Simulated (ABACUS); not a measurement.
# Tm: 7 runs along one coordinate

System: Tm (Fm-3m, 1 atom in the cell).
Method: Kohn-Sham DFT of a periodic cell, PBE, PseudoDojo NC SR 0.4.1 PBE standard, lanthanides 3+ (f in core), spin-polarised (ABACUS 3.10.1).

The 7 runs differ only in the geometry, by an even scaling of the cell at fixed fractional positions. The structure derives from a Materials Project entry.

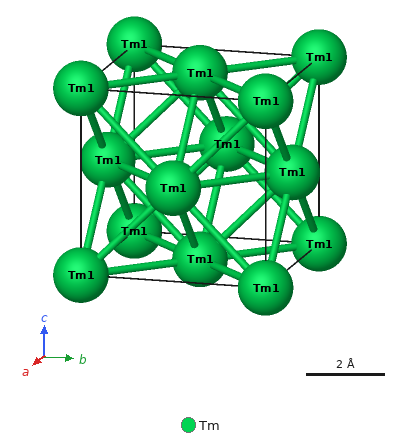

Figure 1. The structure of run 4 (ball-and-stick view of the cell 4 times as large as that of the calculation, set on its symmetry axes, seen slightly off an axis; atoms are numbered from 1 in the order of the input).

## Input of run 4
```
INPUT_PARAMETERS
suffix              Tm
calculation         scf
basis_type          lcao
pseudo_dir          ./
orbital_dir         ./
symmetry            1
dft_functional      pbe
ecutwfc             100
pseudo_rcut         10
nspin               2
nbands              10
ks_solver           genelpa
smearing_method     fd
smearing_sigma      0.00367493
scf_thr             1e-07
scf_nmax            100
mixing_type         broyden
mixing_beta         0.4
cal_force           1
cal_stress          1
out_mul             1
```

## File STRU of run 4
```
ATOMIC_SPECIES
Tm 168.9342 Tm.upf

NUMERICAL_ORBITAL
Tm_confined-atom_8au_3s2p2d1f.orb

LATTICE_CONSTANT
1.8897261246

LATTICE_VECTORS
0.0000000000 2.4680255249 2.4680255249
2.4680255249 0.0000000000 2.4680255249
2.4680255249 2.4680255249 0.0000000000

ATOMIC_POSITIONS
Direct

Tm
0.0
1
0.0000000000 0.0000000000 0.0000000000 1 1 1 mag 0
```

## File KPT of run 4
```
K_POINTS
0
Gamma
9 9 9 0 0 0
```

Command:
```bash
OMP_NUM_THREADS=1 mpirun -np 4 abacus > log
```

Run 2 differs from it as follows:
```diff
-0.0000000000 2.4680255249 2.4680255249
-2.4680255249 0.0000000000 2.4680255249
-2.4680255249 2.4680255249 0.0000000000
+0.0000000000 2.4346697397 2.4346697397
+2.4346697397 0.0000000000 2.4346697397
+2.4346697397 2.4346697397 0.0000000000
```

## Results, with one run withheld

| run | volume per atom (Å³) | free energy per atom, from the lowest run given (meV) | pressure (GPa) |
| --- | --- | --- | --- |
| 1 | 28.262 | 9.04 | 2.25 |
| 2 | 28.864 | ? | ? |
| 3 | 29.465 | 0.00 | 0.22 |
| 4 | 30.066 | 0.90 | −0.68 |
| 5 | 30.668 | 5.03 | −1.51 |
| 6 | 31.269 | 12.16 | −2.28 |
| 7 | 31.870 | 22.04 | −2.98 |

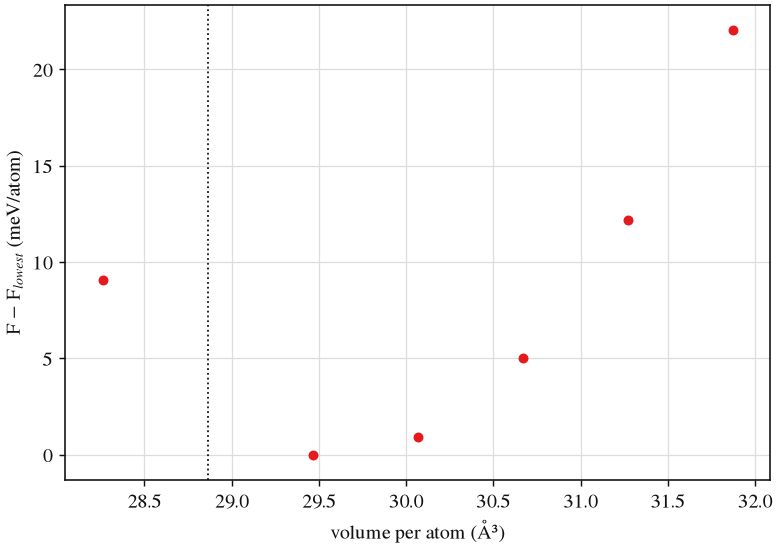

Figure 2. Free energy per atom of the runs given; the dotted line marks run 2.

Estimate the energy of run 2 from the others.

A cubic polynomial in V^(−2/3) (the Birch–Murnaghan form), fitted to the 6 runs given, misses them by under 0.01 meV per atom. With x = V^(−2/3) − 0.10305 Å⁻², it reads F = 1.7077 − 2507 x + 8.7894e+05 x² − 4.3945e+06 x³ (meV per atom). At run 2 it gives 2.62 meV per atom, and the run itself gives 2.61. The slope of the fit gives a pressure −dF/dV of 1.19 GPa there, and the run prints 1.19 GPa. The fit has its minimum at 29.606 Å³ per atom, where V d²F/dV² gives 45.2 GPa: the bulk modulus at this level, since symmetry fixes the shape and the positions.

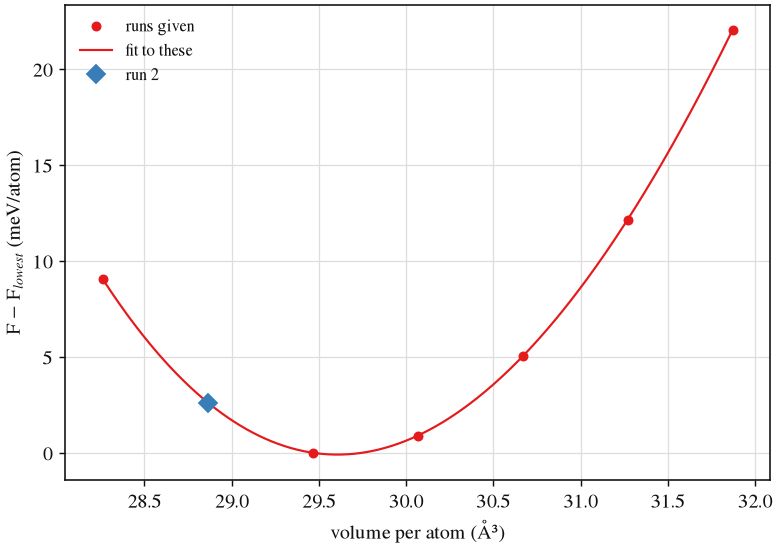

Figure 3. The fit and the withheld run.

## Some lines of the output (run 2)
```
[...]
 E_Fermi        0.7924410590         10.7817137320
 E_Fermi        0.7924568155         10.7819281095
 E_Fermi        0.7924927162         10.7824165636
 E_Fermi        0.7925010068         10.7825293637
 E_Fermi        0.7925046127         10.7825784245
 E_Fermi        0.7925050164         10.7825839167
 E_Fermi        0.7925048108         10.7825811193
 E_Fermi        0.7925047035         10.7825796596
 E_KS(sigma->0) -91.7161777976       -1247.8626168280
 E_Fermi        0.7925047080         10.7825797211
 final etot is -1247.868718 eV
 EFERMI = 10.782579721 eV
 TOTAL-PRESSURE: 11.913676 KBAR
 !FINAL_ETOT_IS -1247.8687180346810237 eV
```

Notes: Points of doubt noted for this run: f electrons in core; home made orbitals.

Wall-clock times: PBE single point, 12 s; PBE equation of state (6 runs), 12 to 13 s each. They ran on 4 MPI ranks of AMD EPYC 7B13 (Zen 3). Each time covers all that its run computed. The hosts were shared with other jobs.
